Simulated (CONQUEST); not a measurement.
**Run report: MgS, geometry relaxation (part 3 of 4)**

The same run, continued: MgS (8 atoms in the cell); Kohn-Sham DFT of a periodic cell, WC, PseudoDojo NC PBEsol, no spin polarisation (CONQUEST 1.3); 4×3×3 k-mesh, methfessel-paxton of 0.2 eV. The structure derives from a Materials Project entry. It belongs to a series of runs on one base structure; here: atoms moved at random by about 0.05 A.

Geometry of the input (Å; fractional positions):
```
4.0346  0.0000  0.0000
0.0000  6.4323  0.0000
0.0000  0.0000  6.9882
S  0.0066  0.8723  0.3309
S  0.5066  0.8723  0.8309
S  0.4967  0.3715  0.1682
S  0.9967  0.3715  0.6682
Mg 0.0016  0.9975  0.6670
Mg 0.5016  0.9975  0.1670
Mg 0.4931  0.5009  0.8322
Mg 0.9931  0.5009  0.3322
```

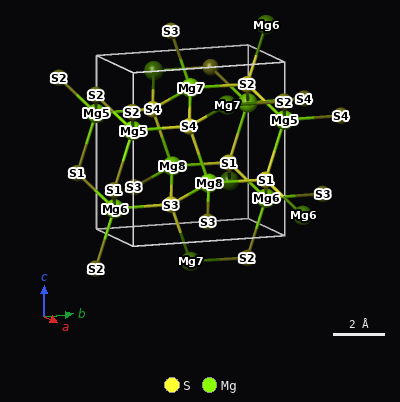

Figure 1. The structure as given in the input (ball-and-stick view of the cell of the calculation, seen slightly off an axis; neighbours outside the cell are drawn fainter; atoms are numbered from 1 in the order of the input).

**The program's output, continued**
```
      Atomic coordinates (a0)
         Atom         X         Y         Z  Species
            1    0.0770   10.7054    4.4841        1
            2    3.9372   10.7054   11.1068        1
            3    3.7770    4.5827    2.1362        1
            4    7.6372    4.5827    8.7589        1
            5    0.1131   12.1426    8.9335        2
            6    3.9733   12.1426    2.3108        2
            7    3.7430    6.0266   10.9371        2
            8    7.6032    6.0266    4.3144        2

    GeomOpt - Iter:    9 MaxF:   0.00188211 Ha/a0 H:    -281.56718949 Ha MaxS:   0.16965108 GPa/
    Force Residual:              0.00126035 Ha/a0
    Maximum force:               0.00188211 Ha/a0
    Force tolerance:             0.00100000 Ha/a0
    Maximum stress:              0.16965108 GPa
    Stress tolerance:            0.20000000 GPa
    Change in stress:            0.00227623 GPa
    Enthalpy change:            -0.00001791 Ha
    Enthalpy tolerance:          0.00001000 Ha

      safemin_full: seeking bracketing triplet of points

          [... energies of 4 SCF cycles ...]
      PulayMixSC: Reached SCF tolerance of  0.33138E-07 after      4 iterations
      | Number of electrons      =        64.000035
      | GS Energy with kT -> 0   =      -281.566958480659196 Ha
      | Free Energy as E-TS      =      -281.566837241641736 Ha
      |* Harris-Foulkes energy   =      -281.567200958694116 Ha
      |* DFT total energy        =      -281.567200958682179 Ha
      get_E_and_F: Change in energy during last step of electronic optimisation: -0.21703E-06
          [... energies of 4 SCF cycles ...]
      PulayMixSC: Reached SCF tolerance of  0.33003E-07 after      4 iterations
      | Number of electrons      =        64.000035
      | GS Energy with kT -> 0   =      -281.566961689658456 Ha
      | Free Energy as E-TS      =      -281.566841279808841 Ha
      |* Harris-Foulkes energy   =      -281.567202509357799 Ha
      |* DFT total energy        =      -281.567202509345975 Ha
      get_E_and_F: Change in energy during last step of electronic optimisation: -0.20988E-06
          [... energies of 4 SCF cycles ...]
      PulayMixSC: Reached SCF tolerance of  0.65410E-07 after      4 iterations
      | Number of electrons      =        64.000034
      | GS Energy with kT -> 0   =      -281.566936603742761 Ha
      | Free Energy as E-TS      =      -281.566817359865524 Ha
      |* Harris-Foulkes energy   =      -281.567175091497290 Ha
      |* DFT total energy        =      -281.567175091450054 Ha
      get_E_and_F: Change in energy during last step of electronic optimisation: -0.29544E-06

      safemin_full: Interpolating minimum

          [... energies of 4 SCF cycles ...]
      PulayMixSC: Reached SCF tolerance of  0.76447E-07 after      4 iterations
      | Number of electrons      =        64.000036
      | GS Energy with kT -> 0   =      -281.566961735508301 Ha
      | Free Energy as E-TS      =      -281.566841057858994 Ha
      |* Harris-Foulkes energy   =      -281.567203090806856 Ha
      |* DFT total energy        =      -281.567203090743362 Ha

      force: Forces on atoms (Ha/a0)
      force:  Atom   X              Y              Z
      force:     1   0.0008440453  -0.0003121252  -0.0000991397
      force:     2   0.0008440453  -0.0003121252  -0.0000991397
      force:     3  -0.0004487037  -0.0003953468   0.0002415318
      force:     4  -0.0004487037  -0.0003953468   0.0002415318
      force:     5  -0.0012348030   0.0000537670  -0.0000973520
      force:     6  -0.0012348030   0.0000537670  -0.0000973520
      force:     7   0.0005522393   0.0003931283  -0.0005477586
      force:     8   0.0005522393   0.0003931283  -0.0005477586

      force: Maximum force :        0.00123480(Ha/a0) on atom         5 in x direction
      force: Force Residual:        0.00093972 Ha/a0
      force: Total stress:          0.05871509     0.13976098    -0.13275444 GPa
      force: Average pressure:     -0.02190721 GPa

      get_E_and_F: Change in energy during last step of electronic optimisation: -0.44013E-07

      safemin_full: exit after    4 iterations with enthalpy     -281.5672030908 Ha

      Simulation cell dimensions:     7.7196 a0 x    12.2407 a0 x    13.2502 a0

      Atomic coordinates (a0)
         Atom         X         Y         Z  Species
            1    0.0794   10.7013    4.4846        1
            2    3.9392   10.7013   11.1097        1
            3    3.7746    4.5812    2.1401        1
            4    7.6344    4.5812    8.7652        1
            5    0.1154   12.1416    8.9351        2
            6    3.9752   12.1416    2.3100        2
            7    3.7449    6.0195   10.9422        2
            8    7.6047    6.0195    4.3171        2

    GeomOpt - Iter:   10 MaxF:   0.00123480 Ha/a0 H:    -281.56720309 Ha MaxS:   0.13976098 GPa/
    Force Residual:              0.00093972 Ha/a0
    Maximum force:               0.00123480 Ha/a0
    Force tolerance:             0.00100000 Ha/a0
    Maximum stress:              0.13976098 GPa
    Stress tolerance:            0.20000000 GPa
    Change in stress:            0.02399556 GPa
    Enthalpy change:            -0.00001360 Ha
    Enthalpy tolerance:          0.00001000 Ha

      safemin_full: seeking bracketing triplet of points

          [... energies of 4 SCF cycles ...]
      PulayMixSC: Reached SCF tolerance of  0.34116E-07 after      4 iterations
      | Number of electrons      =        64.000037
      | GS Energy with kT -> 0   =      -281.566970618330458 Ha
      | Free Energy as E-TS      =      -281.566849119026415 Ha
      |* Harris-Foulkes energy   =      -281.567213616938488 Ha
      |* DFT total energy        =      -281.567213616930246 Ha
      get_E_and_F: Change in energy during last step of electronic optimisation: -0.95201E-07
          [... energies of 4 SCF cycles ...]
      PulayMixSC: Reached SCF tolerance of  0.33828E-07 after      4 iterations
      | Number of electrons      =        64.000035
      | GS Energy with kT -> 0   =      -281.566971557641978 Ha
      | Free Energy as E-TS      =      -281.566849161048310 Ha
      |* Harris-Foulkes energy   =      -281.567216350829426 Ha
      |* DFT total energy        =      -281.567216350821582 Ha
      get_E_and_F: Change in energy during last step of electronic optimisation: -0.56760E-06
          [... energies of 4 SCF cycles ...]
      PulayMixSC: Reached SCF tolerance of  0.68803E-07 after      4 iterations
      | Number of electrons      =        64.000035
      | GS Energy with kT -> 0   =      -281.566948511029864 Ha
      | Free Energy as E-TS      =      -281.566824088291582 Ha
      |* Harris-Foulkes energy   =      -281.567197356506426 Ha
      |* DFT total energy        =      -281.567197356471979 Ha
      get_E_and_F: Change in energy during last step of electronic optimisation: -0.28843E-06

      safemin_full: Interpolating minimum

          [... energies of 4 SCF cycles ...]
      PulayMixSC: Reached SCF tolerance of  0.73801E-07 after      4 iterations
      | Number of electrons      =        64.000037
      | GS Energy with kT -> 0   =      -281.566971669026771 Ha
      | Free Energy as E-TS      =      -281.566849408027565 Ha
      |* Harris-Foulkes energy   =      -281.567216191025238 Ha
      |* DFT total energy        =      -281.567216190984482 Ha

      force: Forces on atoms (Ha/a0)
      force:  Atom   X              Y              Z
      force:     1   0.0006167730  -0.0000851746  -0.0000442811
      force:     2   0.0006167730  -0.0000851746  -0.0000442811
      force:     3  -0.0001341713  -0.0002702985  -0.0001505962
      force:     4  -0.0001341713  -0.0002702985  -0.0001505962
      force:     5  -0.0008269867  -0.0005147977   0.0003128518
      force:     6  -0.0008269867  -0.0005147977   0.0003128518
      force:     7  -0.0010446514   0.0007055141   0.0002715602
      force:     8  -0.0010446514   0.0007055141   0.0002715602

      force: Maximum force :        0.00104465(Ha/a0) on atom         8 in x direction
      force: Force Residual:        0.00089624 Ha/a0
      force: Total stress:          0.03134153     0.07563874    -0.05757253 GPa
      force: Average pressure:     -0.01646925 GPa

      get_E_and_F: Change in energy during last step of electronic optimisation:  0.35697E-06
          [... energies of 3 SCF cycles ...]
      PulayMixSC: Reached SCF tolerance of  0.21440E-07 after      3 iterations
      | Number of electrons      =        64.000034
      | GS Energy with kT -> 0   =      -281.566971152804683 Ha
      | Free Energy as E-TS      =      -281.566848734315215 Ha
      |* Harris-Foulkes energy   =      -281.567215989783506 Ha
      |* DFT total energy        =      -281.567215989778333 Ha

      force: Forces on atoms (Ha/a0)
      force:  Atom   X              Y              Z
      force:     1   0.0005836595  -0.0000574461  -0.0000401639
      force:     2   0.0005836595  -0.0000574461  -0.0000401639
      force:     3  -0.0000907584  -0.0002453428  -0.0002099372
      force:     4  -0.0000907584  -0.0002453428  -0.0002099372
      force:     5  -0.0007866600  -0.0005685078   0.0003519420
      force:     6  -0.0007866600  -0.0005685078   0.0003519420
      force:     7  -0.0012075651   0.0007362618   0.0003558960
      force:     8  -0.0012075651   0.0007362618   0.0003558960

      force: Maximum force :        0.00120757(Ha/a0) on atom         8 in x direction
      force: Force Residual:        0.00095537 Ha/a0
      force: Total stress:          0.02801129     0.06965177    -0.05012936 GPa
      force: Average pressure:     -0.01584457 GPa

      get_E_and_F: Change in energy during last step of electronic optimisation:  0.25170E-07

      safemin_full: exit after    5 iterations with enthalpy     -281.5672159898 Ha

      Simulation cell dimensions:     7.7183 a0 x    12.2363 a0 x    13.2566 a0

      Atomic coordinates (a0)
         Atom         X         Y         Z  Species
            1    0.0830   10.6943    4.4853        1
            2    3.9421   10.6943   11.1136        1
            3    3.7714    4.5772    2.1452        1
            4    7.6305    4.5772    8.7735        1
            5    0.1150   12.1387    8.9376        2
            6    3.9742   12.1387    2.3093        2
            7    3.7473    6.0143   10.9454        2
            8    7.6064    6.0143    4.3171        2

    GeomOpt - Iter:   11 MaxF:   0.00120757 Ha/a0 H:    -281.56721599 Ha MaxS:   0.06965177 GPa/
    Force Residual:              0.00095537 Ha/a0
    Maximum force:               0.00120757 Ha/a0
    Force tolerance:             0.00100000 Ha/a0
    Maximum stress:              0.06965177 GPa
    Stress tolerance:            0.20000000 GPa
    Change in stress:            0.06422589 GPa
    Enthalpy change:            -0.00001290 Ha
    Enthalpy tolerance:          0.00001000 Ha

      safemin_full: seeking bracketing triplet of points

          [... energies of 4 SCF cycles ...]
      PulayMixSC: Reached SCF tolerance of  0.31585E-07 after      4 iterations
      | Number of electrons      =        64.000035
      | GS Energy with kT -> 0   =      -281.566976313597934 Ha
      | Free Energy as E-TS      =      -281.566851831379836 Ha
      |* Harris-Foulkes energy   =      -281.567225278034186 Ha
      |* DFT total energy        =      -281.567225278027081 Ha
      get_E_and_F: Change in energy during last step of electronic optimisation: -0.24245E-06
          [... energies of 4 SCF cycles ...]
      PulayMixSC: Reached SCF tolerance of  0.33246E-07 after      4 iterations
      | Number of electrons      =        64.000035
      | GS Energy with kT -> 0   =      -281.566968125616995 Ha
      | Free Energy as E-TS      =      -281.566841510441066 Ha
      |* Harris-Foulkes energy   =      -281.567221355968911 Ha
      |* DFT total energy        =      -281.567221355960896 Ha
      get_E_and_F: Change in energy during last step of electronic optimisation:  0.19443E-06

      safemin_full: Interpolating minimum

          [... energies of 3 SCF cycles ...]
      PulayMixSC: Reached SCF tolerance of  0.94280E-07 after      3 iterations
      | Number of electrons      =        64.000036
      | GS Energy with kT -> 0   =      -281.566975824916312 Ha
      | Free Energy as E-TS      =      -281.566850891703382 Ha
      |* Harris-Foulkes energy   =      -281.567225691342173 Ha
      |* DFT total energy        =      -281.567225691276519 Ha

      force: Forces on atoms (Ha/a0)
      force:  Atom   X              Y              Z
      force:     1   0.0001895577   0.0001462906   0.0001456539
      force:     2   0.0001895577   0.0001462906   0.0001456538
      force:     3   0.0001130502   0.0000148427  -0.0004716927
      force:     4   0.0001130502   0.0000148427  -0.0004716927
      force:     5   0.0004130522  -0.0006637312   0.0002326781
      force:     6   0.0004130522  -0.0006637312   0.0002326780
      force:     7  -0.0017555812   0.0003759390   0.0005998449
      force:     8  -0.0017555812   0.0003759390   0.0005998449

      force: Maximum force :        0.00175558(Ha/a0) on atom         7 in x direction
      force: Force Residual:        0.00106801 Ha/a0
      force: Total stress:          0.01059260    -0.03558264     0.04277178 GPa
      force: Average pressure:     -0.00592725 GPa

      get_E_and_F: Change in energy during last step of electronic optimisation:  0.74446E-06

      safemin_full: exit after    3 iterations with enthalpy     -281.5672256913 Ha

      Simulation cell dimensions:     7.7168 a0 x    12.2311 a0 x    13.2635 a0

      Atomic coordinates (a0)
         Atom         X         Y         Z  Species
            1    0.0874   10.6865    4.4861        1
            2    3.9458   10.6865   11.1178        1
            3    3.7681    4.5719    2.1491        1
            4    7.6265    4.5719    8.7808        1
            5    0.1133   12.1325    8.9423        2
            6    3.9717   12.1325    2.3105        2
            7    3.7473    6.0121   10.9509        2
            8    7.6057    6.0121    4.3192        2

    GeomOpt - Iter:   12 MaxF:   0.00175558 Ha/a0 H:    -281.56722569 Ha MaxS:   0.04277178 GPa/
    Force Residual:              0.00106801 Ha/a0
    Maximum force:               0.00175558 Ha/a0
    Force tolerance:             0.00100000 Ha/a0
    Maximum stress:              0.04277178 GPa
    Stress tolerance:            0.20000000 GPa
    Change in stress:            0.01942410 GPa
    Enthalpy change:            -0.00000970 Ha
    Enthalpy tolerance:          0.00001000 Ha

      safemin_full: seeking bracketing triplet of points

          [... energies of 4 SCF cycles ...]
      PulayMixSC: Reached SCF tolerance of  0.51918E-07 after      4 iterations
      | Number of electrons      =        64.000034
      | GS Energy with kT -> 0   =      -281.566978998858417 Ha
      | Free Energy as E-TS      =      -281.566852707323392 Ha
      |* Harris-Foulkes energy   =      -281.567231581928468 Ha
      |* DFT total energy        =      -281.567231581905844 Ha
      get_E_and_F: Change in energy during last step of electronic optimisation: -0.45741E-06
          [... energies of 4 SCF cycles ...]
      PulayMixSC: Reached SCF tolerance of  0.53312E-07 after      4 iterations
      | Number of electrons      =        64.000034
      | GS Energy with kT -> 0   =      -281.566964085281995 Ha
      | Free Energy as E-TS      =      -281.566836158318722 Ha
      |* Harris-Foulkes energy   =      -281.567219939208655 Ha
      |* DFT total energy        =      -281.567219939183531 Ha
      get_E_and_F: Change in energy during last step of electronic optimisation:  0.35174E-07

      safemin_full: Interpolating minimum

          [... energies of 4 SCF cycles ...]
      PulayMixSC: Reached SCF tolerance of  0.60782E-07 after      4 iterations
      | Number of electrons      =        64.000036
      | GS Energy with kT -> 0   =      -281.566979699081628 Ha
      | Free Energy as E-TS      =      -281.566853630974265 Ha
      |* Harris-Foulkes energy   =      -281.567231835296298 Ha
      |* DFT total energy        =      -281.567231835264693 Ha

      force: Forces on atoms (Ha/a0)
      force:  Atom   X              Y              Z
      force:     1  -0.0001027255   0.0002501194   0.0002931538
      force:     2  -0.0001027255   0.0002501194   0.0002931538
      force:     3   0.0001679093   0.0002051986  -0.0004546297
      force:     4   0.0001679093   0.0002051986  -0.0004546297
      force:     5   0.0010622325  -0.0003291490  -0.0000729009
      force:     6   0.0010622325  -0.0003291490  -0.0000729009
      force:     7  -0.0011368006  -0.0001191116   0.0001173517
      force:     8  -0.0011368006  -0.0001191116   0.0001173517

      force: Maximum force :        0.00113680(Ha/a0) on atom         7 in x direction
      force: Force Residual:        0.00086578 Ha/a0
      force: Total stress:          0.00810328    -0.09325951     0.08726261 GPa
      force: Average pressure:     -0.00070213 GPa

      get_E_and_F: Change in energy during last step of electronic optimisation:  0.37032E-06

      safemin_full: exit after    3 iterations with enthalpy     -281.5672318353 Ha

      Simulation cell dimensions:     7.7156 a0 x    12.2276 a0 x    13.2682 a0

      Atomic coordinates (a0)
         Atom         X         Y         Z  Species
            1    0.0909   10.6815    4.4869        1
            2    3.9487   10.6815   11.1210        1
            3    3.7657    4.5681    2.1503        1
            4    7.6235    4.5681    8.7844        1
            5    0.1124   12.1264    8.9462        2
            6    3.9702   12.1264    2.3121        2
            7    3.7454    6.0116   10.9566        2
            8    7.6032    6.0116    4.3225        2

    GeomOpt - Iter:   13 MaxF:   0.00113680 Ha/a0 H:    -281.56723184 Ha MaxS:   0.09325951 GPa/
    Force Residual:              0.00086578 Ha/a0
    Maximum force:               0.00113680 Ha/a0
    Force tolerance:             0.00100000 Ha/a0
    Maximum stress:              0.09325951 GPa
    Stress tolerance:            0.20000000 GPa
    Change in stress:           -0.04118449 GPa
    Enthalpy change:            -0.00000614 Ha
    Enthalpy tolerance:          0.00001000 Ha

      safemin_full: seeking bracketing triplet of points

          [... energies of 3 SCF cycles ...]
      PulayMixSC: Reached SCF tolerance of  0.98139E-07 after      3 iterations
      | Number of electrons      =        64.000032
      | GS Energy with kT -> 0   =      -281.566981839448488 Ha
      | Free Energy as E-TS      =      -281.566856250438661 Ha
      |* Harris-Foulkes energy   =      -281.567233017468084 Ha
      |* DFT total energy        =      -281.567233017337571 Ha
      get_E_and_F: Change in energy during last step of electronic optimisation:  0.31648E-06
          [... energies of 3 SCF cycles ...]
      PulayMixSC: Reached SCF tolerance of  0.96438E-07 after      3 iterations
      | Number of electrons      =        64.000032
      | GS Energy with kT -> 0   =      -281.566979085069249 Ha
      | Free Energy as E-TS      =      -281.566853922859536 Ha
      |* Harris-Foulkes energy   =      -281.567229409488618 Ha
      |* DFT total energy        =      -281.567229409362426 Ha
      get_E_and_F: Change in energy during last step of electronic optimisation:  0.40112E-06

      safemin_full: Interpolating minimum

          [... energies of 4 SCF cycles ...]
      PulayMixSC: Reached SCF tolerance of  0.22705E-07 after      4 iterations
      | Number of electrons      =        64.000035
      | GS Energy with kT -> 0   =      -281.566982082364120 Ha
      | Free Energy as E-TS      =      -281.566856384724701 Ha
      |* Harris-Foulkes energy   =      -281.567233477642844 Ha
      |* DFT total energy        =      -281.567233477637615 Ha
```

The WC cell relaxation behind this took 4.1 min of wall time on one thread of Intel Xeon 6975P-C (Granite Rapids). Command: `OMP_NUM_THREADS=1 Conquest`. The host was shared with other jobs.
